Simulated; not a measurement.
## Two runs on Al2O3

System: Al2O3 (10 atoms in the cell).
Method of run A: DFT, PBEsol, plane waves, PAW, no spin polarisation.

The structure derives from a Materials Project entry. The geometry comes from this level: PBE. Text and figures count atoms from 1; the logs count them from 0 in places.

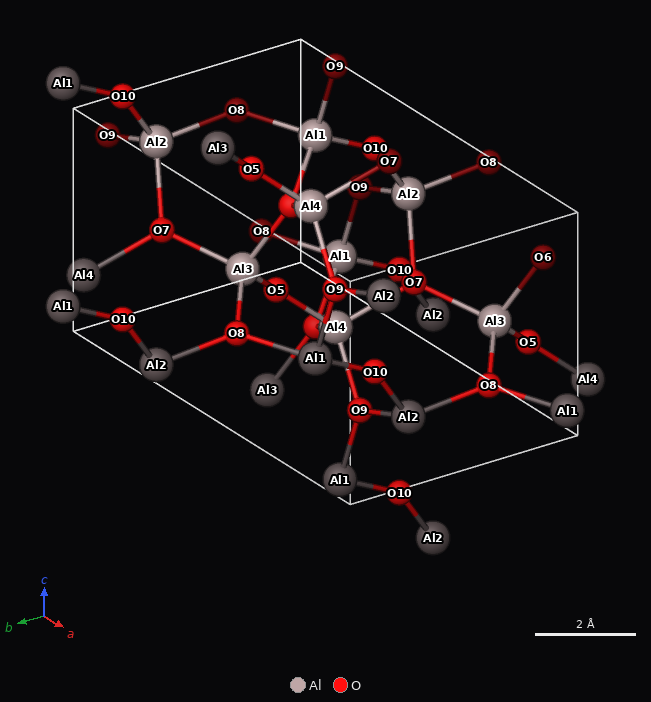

Figure 1. The input geometry (ball-and-stick view of the cell 2 times as large as that of the calculation, set on its symmetry axes, seen at an oblique angle; neighbours outside the cell are drawn fainter; atoms are numbered from 1 in the order of the input). An atom can appear more than once, as a periodic image. Near neighbours in the periodic cell (some may lie outside the picture): Al has 4 O at 1.69 to 1.82 Å; O has 2 Al at 1.69 Å; O has 3 Al at 1.80 to 1.82 Å.

### Input, run A
```yaml
crystal:
  lattice:
    - [4.8728379093, -2.7887684672, 0.0]
    - [4.8728379093, 2.7887684672, 0.0]
    - [0.0, 0.0, 4.9887876266]
  atoms:
    - { symbol: Al, position: [0.9913077896, 0.6719931995, 0.9318448376] }
    - { symbol: Al, position: [0.3280068005, 0.0086922104, 0.9318448376] }
    - { symbol: Al, position: [0.6719931995, 0.9913077896, 0.4318448376] }
    - { symbol: Al, position: [0.0086922104, 0.3280068005, 0.4318448376] }
    - { symbol: O, position: [0.7834084129, 0.2165915871, 0.4864072571] }
    - { symbol: O, position: [0.8969644047, 0.6583886564, 0.5888215338] }
    - { symbol: O, position: [0.3416113436, 0.1030355953, 0.5888215338] }
    - { symbol: O, position: [0.6583886564, 0.8969644047, 0.0888215338] }
    - { symbol: O, position: [0.1030355953, 0.3416113436, 0.0888215338] }
    - { symbol: O, position: [0.2165915871, 0.7834084129, 0.9864072571] }
kpoints:
  mp_grid: { grid: [6, 6, 6] }
hamiltonian:
  xc: pbesol
scf:
  occupations: { method: fermi_dirac, width: 0.02 }
relax:
  f_tol: 0.005
  cell: {}
```

Command:
```bash
dft run input.yaml --threads 4 --pin off --max-ram 6451MiB --backend cpu --events-out ev --progress --plain --runs-dir out
```

Hardware: 4 threads of Arm Neoverse V1, 24 GiB of memory available, shared host.

### Output, shortened to warnings, some set-up lines, iterations and results (run A)
```
Basis set: ecut = 420 eV, 2685 PW (Γ), exchange–correlation on 80×80×72 points (8 copies of the dense FFT grid, shifted against one another)
Symmetry: 4 space group operations
k-points: 52 of 216 (time reversal used)
Initial density: superposition of atomic densities (neutral atoms: chi_scale 0, normalization atom), corrected by the library's trained network
[...]
SCF iter   1: F=—  HF=-5477.526162 eV  |F-HF|=—  |Δ(HF+E_count)|=         —  Δρ=1.11e-2  dr2=1.38e-1  ethr=1.77e-3  ⟨swp⟩=6.9  Hψ=9142  notcnv=0  defer=9
SCF iter   2: F=—  HF=-5477.487307 eV  |F-HF|=—  |Δ(HF+E_count)|=   3.89e-2  Δρ=2.00e-3  dr2=2.47e-3  ethr=2.87e-4  ⟨swp⟩=2.4  Hψ=3463  notcnv=0  defer=143
SCF iter   3: F=—  HF=-5477.487764 eV  |F-HF|=—  |Δ(HF+E_count)|=   4.57e-4  Δρ=7.88e-4  dr2=7.13e-4  ethr=5.14e-6  ⟨swp⟩=2.0  Hψ=2953  notcnv=0  defer=143
SCF iter   4: F=—  HF=-5477.488500 eV  |F-HF|=—  |Δ(HF+E_count)|=   7.36e-4  Δρ=5.14e-4  dr2=3.18e-4  ethr=1.49e-6  ⟨swp⟩=2.2  Hψ=2945  notcnv=0  defer=143
SCF iter   5: F=—  HF=-5477.488541 eV  |F-HF|=—  |Δ(HF+E_count)|=   4.03e-5  Δρ=7.65e-5  dr2=1.35e-5  ethr=6.62e-7  ⟨swp⟩=2.5  Hψ=2726  notcnv=0  defer=143
[... 61 lines ...]
SCF iter   3: F=—  HF=-5477.511296 eV  |F-HF|=—  |Δ(HF+E_count)|=   7.65e-9  Δρ=2.05e-6  dr2=1.44e-9  ethr=1.41e-11  ⟨swp⟩=2.9  Hψ=2692  notcnv=0
SCF iter   4: F=—  HF=-5477.511296 eV  |F-HF|=—  |Δ(HF+E_count)|=   2.95e-9  Δρ=3.82e-7  dr2=2.05e-10  ethr=3.00e-12  ⟨swp⟩=2.4  Hψ=2767  notcnv=0
SCF iter   5: F=-5477.511296 eV  HF=-5477.511296 eV  |F-HF|=3.00e-11  |Δ(HF+E_count)|=  8.73e-11  Δρ=1.90e-7  dr2=5.59e-11  ethr=1.00e-12  ⟨swp⟩=4.0  Hψ=5484  notcnv=0
SCF 9 converged in 5 iterations: F = -5477.511296 eV  dr2 = 5.59e-11
relax step   9: F+E_penalty+E_count = -5477.51129612 eV  Δ(F+E_penalty+E_count) = +5.121e-4 eV  max|allowed force component| = 1.500e-3 eV/Å  Δτ_max = 0.0000 Å  P = -0.009 …
basis re-selected at this cell: Δ(F+E_penalty+E_count) = +5.121e-4 eV, ΔP = -0.004 GPa vs the last step (what re-selecting the basis moved, of the pressure what is left beyond the Pulay correction that the steps carried, after the strain that the cell walked since its last selection, with what the …
SCF converged after 5 iterations
Free energy (F): -5477.511296 eV
Harris-Foulkes:  -5477.511296 eV  (|F-HF|=3.00e-11)
Internal energy: -5477.511296 eV  (E = F + TS)
E sigma→0 (E₀):  -5477.511296 eV
Fermi energy:    4.615948 eV
--- Per-component energies (eV) ---
  E_band       = -183.637106
  E_kinetic    = 1164.807709
  E_local      = -2957.126959  (includes V_loc(G=0)·N_el)
  E_nonlocal   = 330.619310
  E_hartree    = 1097.656494
  E_xc         = -598.813536
  E_vxc        = -682.614300  (∫ρ·V_xc dr)
  E_paw        = -2738.507741  (= ΣΔE_a)
  E_vpaw       = -234.650839  (= ΣTr[D̂ρ^β])
  E_aug_tail   = 0.015160  (compensation charges beyond the density's cutoff)
  E_ewald      = -1776.450016
  E_core_change = 0.288284  (= ΣΔE_core)
  E_smearing   = -0.000000  (= −TS)
  E_closure    = 0.000000  (closes the sum)
  Σ components = -5477.511296   (vs F -5477.511296, Δ=0.00e0)
--- Forces (eV/Å), atoms counted from 1 ---
  atom   1  Al    -0.00149959     0.00024001    -0.00032257
  atom   2  Al     0.00149959     0.00024001    -0.00032257
  atom   3  Al    -0.00149959    -0.00024001    -0.00032257
  atom   4  Al     0.00149959    -0.00024001    -0.00032257
  atom   5  O      0.00000000     0.00067833     0.00090074
  atom   6  O     -0.00082362    -0.00096084    -0.00012419
  atom   7  O      0.00082362    -0.00096084    -0.00012419
  atom   8  O     -0.00082362     0.00096084    -0.00012419
  atom   9  O      0.00082362     0.00096084    -0.00012419
  atom  10  O      0.00000000    -0.00067833     0.00090074
  max |Σ_I F_I| component: 1.44e-5 eV/Å
--- Stress (GPa, compression-positive) ---
        0.008661       0.000000       0.000000
        0.000000      -0.021420       0.000000
        0.000000       0.000000      -0.013859
  P = ⅓ Tr σ = -0.0089 GPa (-0.089 kbar)
--- Relaxed structure (7 steps of the walk, 7 accepted, 2 SCFs on fresh bases) ---
  F+E_penalty+E_count = -5477.51129612 eV   max|allowed force component| = 1.500e-3 eV/Å   (the final SCF, on the basis selected at the relaxed cell)
[...]
```

Run B used a changed input.

### The two runs side by side

| quantity | run A | run B |
| --- | --- | --- |
| outcome | converged | converged |
| free energy per atom (eV) | −547.7511 | −558.9654 |
| pressure (GPa) | −0.01 | 0.01 |
| volume per atom (Å³) | 13.26 | 13.13 |
| largest force (eV/Å) | 0.002 | 0.002 |
| SCF iterations | 53 | 45 |
| irreducible k-points | 52 | 52 |
| wall time (shared host) | 44 s | 61 s |

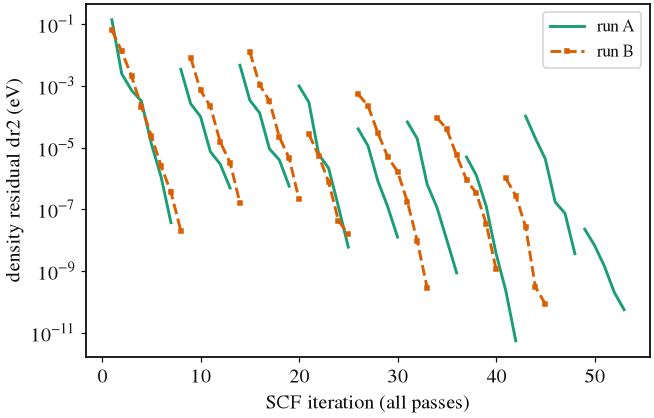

Figure 2. Convergence of the two runs: density residual dr2 against the SCF iteration. A break in a curve parts two SCF passes. Run A takes 53 iterations in all, and run B takes 45.

What was changed in the input?

The change (lines with − go, lines with + come):
```diff
-  xc: pbesol
+  xc: r2scan
```

The total energies belong to different methods, so their difference says nothing on which is more stable or more accurate. The volume per atom goes from 13.26 to 13.13 Å³. The functional changes from PBEsol to r2SCAN. The SCF takes 45 iterations over all geometry steps against 53. The default cutoff goes from 420 to 500 eV with the change. On the same kind of shared host run B took about 1.4 times as long.

### Output, shortened to warnings, some set-up lines, iterations and results (run B)
```
Basis set: ecut = 500 eV, 3449 PW (Γ), exchange–correlation on 180×180×160 points (64 copies of the dense FFT grid, shifted against one another)
Symmetry: 4 space group operations
k-points: 52 of 216 (time reversal used)
Initial density: superposition of atomic densities (neutral atoms: chi_scale 0, normalization atom), corrected by the library's trained network
[...]
SCF iter   1: F=—  HF=-5589.323922 eV  |F-HF|=—  |Δ(HF+E_count)|=         —  Δρ=6.63e-3  dr2=6.39e-2  dr2_τ=5.91e-1  ethr=1.77e-3  ⟨swp⟩=6.8  Hψ=9029  notcnv=0  defer=14
SCF iter   2: F=—  HF=-5589.602311 eV  |F-HF|=—  |Δ(HF+E_count)|=   2.78e-1  Δρ=4.13e-3  dr2=1.31e-2  dr2_τ=1.97e-3  ethr=1.33e-4  ⟨swp⟩=3.0  Hψ=4176  notcnv=0  defer=148
SCF iter   3: F=—  HF=-5589.600988 eV  |F-HF|=—  |Δ(HF+E_count)|=   1.32e-3  Δρ=1.25e-3  dr2=2.04e-3  dr2_τ=2.36e-4  ethr=2.73e-5  ⟨swp⟩=3.0  Hψ=3032  notcnv=0  defer=96
SCF iter   4: F=—  HF=-5589.600704 eV  |F-HF|=—  |Δ(HF+E_count)|=   2.84e-4  Δρ=4.56e-4  dr2=2.13e-4  dr2_τ=4.22e-5  ethr=4.24e-6  ⟨swp⟩=2.0  Hψ=3029  notcnv=0  defer=96
SCF iter   5: F=—  HF=-5589.600680 eV  |F-HF|=—  |Δ(HF+E_count)|=   2.38e-5  Δρ=1.20e-4  dr2=2.43e-5  dr2_τ=1.75e-6  ethr=4.44e-7  ⟨swp⟩=2.0  Hψ=2660  notcnv=0  defer=96
[... 49 lines ...]
SCF iter   3: F=—  HF=-5589.653892 eV  |F-HF|=—  |Δ(HF+E_count)|=   6.57e-7  Δρ=6.18e-6  dr2=2.71e-8  dr2_τ=6.43e-9  ethr=5.77e-10  ⟨swp⟩=2.0  Hψ=3013  notcnv=0
SCF iter   4: F=—  HF=-5589.653892 eV  |F-HF|=—  |Δ(HF+E_count)|=   4.87e-9  Δρ=7.05e-7  dr2=3.03e-10  dr2_τ=8.18e-11  ethr=5.65e-11  ⟨swp⟩=2.0  Hψ=2704  notcnv=0
SCF iter   5: F=-5589.653892 eV  HF=-5589.653892 eV  |F-HF|=6.00e-11  |Δ(HF+E_count)|=  4.32e-10  Δρ=3.03e-7  dr2=8.58e-11  dr2_τ=1.43e-11  ethr=1.00e-12  ⟨swp⟩=4.2  Hψ=5712  …
SCF 7 converged in 5 iterations: F = -5589.653892 eV  dr2 = 8.58e-11
relax step   7: F+E_penalty+E_count = -5589.65389196 eV  Δ(F+E_penalty+E_count) = +1.678e-3 eV  max|allowed force component| = 2.366e-3 eV/Å  Δτ_max = 0.0000 Å  P = +0.014 …
basis re-selected at this cell: Δ(F+E_penalty+E_count) = +1.678e-3 eV, ΔP = +0.017 GPa vs the last step (what re-selecting the basis moved, of the pressure what is left beyond the Pulay correction that the steps carried, after the strain that the cell walked since its last selection, with what the …
SCF converged after 5 iterations
Free energy (F): -5589.653892 eV
Harris-Foulkes:  -5589.653892 eV  (|F-HF|=6.00e-11)
Internal energy: -5589.653892 eV  (E = F + TS)
E sigma→0 (E₀):  -5589.653892 eV
Fermi energy:    4.770796 eV
--- Per-component energies (eV) ---
  E_band       = -210.118142
  E_kinetic    = 1178.805888
  E_local      = -2963.448136  (includes V_loc(G=0)·N_el)
  E_nonlocal   = 322.602374
  E_hartree    = 1108.524225
  E_xc         = -594.826499
  E_vxc        = -771.461106  (∫ρ·V_xc dr)
  E_paw        = -2858.222787  (= ΣΔE_a)
  E_vpaw       = -242.323127  (= ΣTr[D̂ρ^β])
  E_aug_tail   = 0.006089  (compensation charges beyond the density's cutoff)
  E_vtau       = 48.651178  (kinetic-family band-sum trace: ∫τ·v_τ [+ j·A + Jᵃ·Aᵃ] dr)
  E_ewald      = -1782.662968
  E_core_change = -0.432078  (= ΣΔE_core)
  E_smearing   = -0.000000  (= −TS)
  E_closure    = 0.000000  (closes the sum)
  Σ components = -5589.653892   (vs F -5589.653892, Δ=0.00e0)
--- Forces (eV/Å), atoms counted from 1 ---
  atom   1  Al     0.00070312     0.00076225    -0.00015108
  atom   2  Al    -0.00070312     0.00076225    -0.00015108
  atom   3  Al     0.00070312    -0.00076225    -0.00015108
  atom   4  Al    -0.00070312    -0.00076225    -0.00015108
  atom   5  O      0.00000000    -0.00236607     0.00008510
  atom   6  O      0.00014823     0.00079090     0.00011112
  atom   7  O     -0.00014823     0.00079090     0.00011112
  atom   8  O      0.00014823    -0.00079090     0.00011112
  atom   9  O     -0.00014823    -0.00079090     0.00011112
  atom  10  O     -0.00000000     0.00236607     0.00008510
  max |Σ_I F_I| component: 1.04e-5 eV/Å
--- Stress (GPa, compression-positive) ---
        0.015658       0.000000      -0.000000
        0.000000       0.012724       0.000000
       -0.000000       0.000000       0.014527
[...]
```
